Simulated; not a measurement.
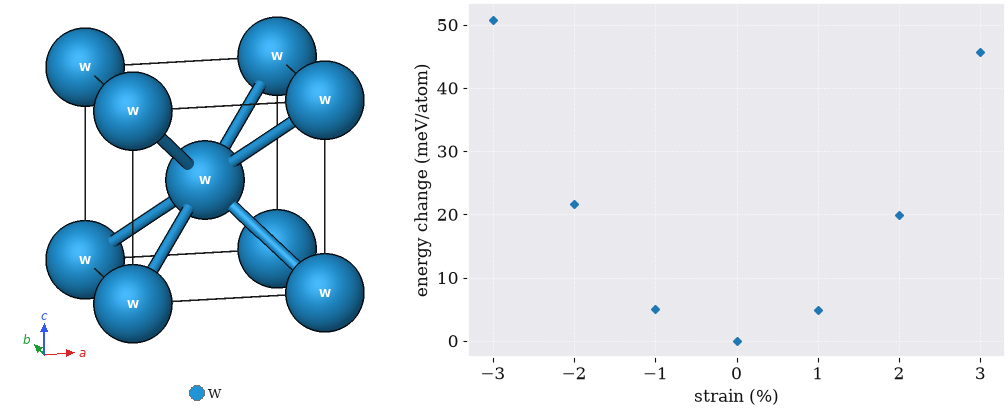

The picture above shows the energy change against strain for W, space group Im-3m (No. 229). The cell is drawn beside the plot.

Starting cell:
```yaml
crystal:
  lattice:
    - [3.18356, 0.00000, 0.00000]
    - [0.00000, 3.18356, 0.00000]
    - [0.00000, 0.00000, 3.18356]
  atoms:
    - { symbol: W, position: [0.00000, 0.00000, 0.00000] }
    - { symbol: W, position: [0.50000, 0.50000, 0.50000] }
```

How it was computed, with an electronic-structure code: energy, stress and cell of a relaxed crystal along a series of strains, atoms and what the cell freedom names relaxed within the symmetry; stress is positive in compression; plane waves with PAW datasets, Γ-centred k mesh; energies extrapolated to zero smearing. Level: PBE, no spin polarisation.

| setting | value |
| --- | --- |
| wave cutoff | 420 eV |
| k mesh | 16×16×16 |
| occupations | Gaussian |
| smearing width | 0.1 eV |
| strain kind | biaxial in the ab plane |
| cell freedom | length and tilt of c free |

From this curve and the settings, what does the calculation give for the volume change, c/a and stress xx at the same points?

The volume change rises from −3.42 % at strain −3 % to 3.79 % at 3 %. The c/a falls from 1.0583 at strain −3 % to 0.9499 at 3 %. The stress xx falls from 17.78 GPa at strain −3 % to −15.05 GPa at 3 %, and changes sign near 0 %.

```json
{"strain (%)": "-3", "volume change (%)": "-3.42", "c/a": "1.0583", "stress xx (GPa)": "17.78"}
{"strain (%)": "-2", "volume change (%)": "-2.29", "c/a": "1.0381", "stress xx (GPa)": "11.41"}
{"strain (%)": "-1", "volume change (%)": "-1.12", "c/a": "1.0190", "stress xx (GPa)": "5.38"}
{"strain (%)": "0", "volume change (%)": "0.00", "c/a": "1.0000", "stress xx (GPa)": "0.04"}
{"strain (%)": "1", "volume change (%)": "1.17", "c/a": "0.9819", "stress xx (GPa)": "-5.03"}
{"strain (%)": "2", "volume change (%)": "2.47", "c/a": "0.9656", "stress xx (GPa)": "-10.22"}
{"strain (%)": "3", "volume change (%)": "3.79", "c/a": "0.9499", "stress xx (GPa)": "-15.05"}
```

Wall times with 2 atoms in the input: PBE single point, 2 s; PBE cell relaxation (6 runs), 29 to 33 s each. They ran on one thread of Intel Xeon 6975P-C (Granite Rapids). Launch command: `dft run input.yaml --threads 1 --pin off --max-ram 2560MiB --backend cpu --events-out ev --progress --plain --runs-dir out`. Each time covers all that its run computed. The hosts were shared with other jobs. The program was a development build.
